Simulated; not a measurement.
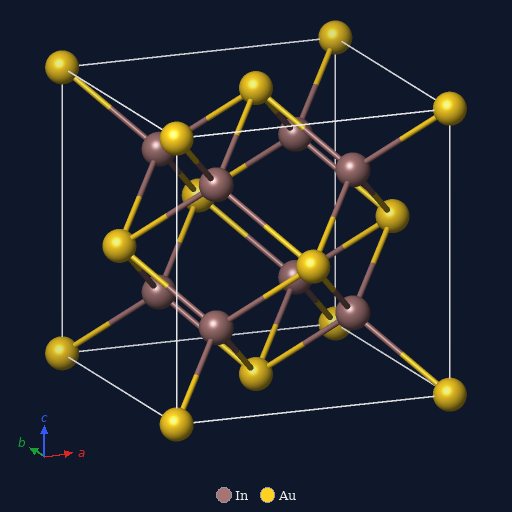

System: In₂Au, space group Fm-3m (No. 225). The picture shows the conventional cell.

Structure:
```xyz
3
Lattice="0.0000 3.2848 3.2848 3.2848 0.0000 3.2848 3.2848 3.2848 0.0000" Properties=species:S:1:pos:R:3 pbc="T T T"
In    1.6424    1.6424    1.6424
In    4.9271    4.9271    4.9271
Au    0.0000    0.0000    0.0000
```

One of the inputs:
```
crystal:
  lattice:
    - [0.0, 3.2515784978, 3.2515784978]
    - [3.2515784978, 0.0, 3.2515784978]
    - [3.2515784978, 3.2515784978, 0.0]
  atoms:
    - { symbol: In, position: [0.25, 0.25, 0.25] }
    - { symbol: In, position: [0.75, 0.75, 0.75] }
    - { symbol: Au, position: [0.0, 0.0, 0.0] }
basis:
  ecutwfc: 500
kpoints:
  mp_grid: { grid: [12, 12, 12] }
hamiltonian:
  xc: r2scan
scf:
  occupations: { method: gaussian, width: 0.1 }
output:
  forces: true
  stress: true
  eigenvalues: true
```

Command:
```bash
dft run input.yaml --threads 1 --pin off --max-ram 2560MiB --backend cpu --events-out ev --progress --plain --runs-dir out
```

How it was computed, with an electronic-structure code: third-order Birch-Murnaghan fit to density functional energies at scaled volumes of the given relaxed cell, shape and atoms relaxed at each volume (as far as symmetry leaves them free); energies count from the fitted minimum; plane waves with PAW datasets, Γ-centred k mesh. Level: r2SCAN, no spin polarisation.

- wave cutoff: 500 eV
- k mesh: 12×12×12
- occupations: Gaussian
- smearing width: 0.1 eV

Describe the result: the energy above the minimum and pressure against volume. The volume takes the values 20.792, 21.501, 22.210, 22.919, 23.628, 24.336, 25.045, 25.990 Å³/atom.

A third-order Birch–Murnaghan fit gives V0 = 23.63 Å³/atom, B0 = 66.4 GPa. The energy above the minimum is 98.4 meV/atom at volume 20.792 Å³/atom and 38.0 meV/atom at 25.990 Å³/atom; the lowest computed point is at volume 23.628 Å³/atom (0.0 meV/atom), in a single well. The pressure falls from 13.08 GPa at volume 20.792 Å³/atom to −4.67 GPa at 25.990 Å³/atom, and changes sign near 23.63 Å³/atom. The solid is metallic at every point.

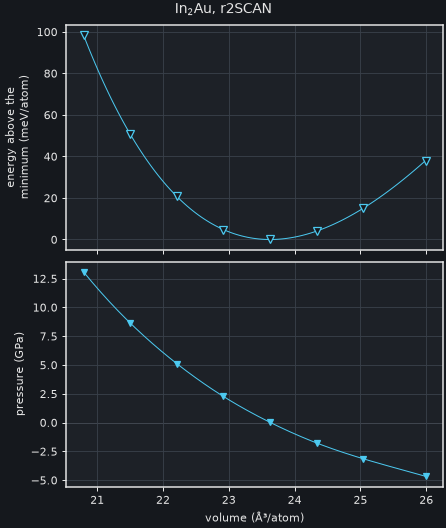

Wall time of the runs with 3 atoms in the input, where recorded: r2SCAN single point (7 runs), 19 to 27 s each; r2SCAN cell relaxation, 99 s. They ran on one thread of Arm Neoverse V1. The times give a sense of scale, and aren't a controlled comparison. The hosts were shared with other jobs. The program was a development build.
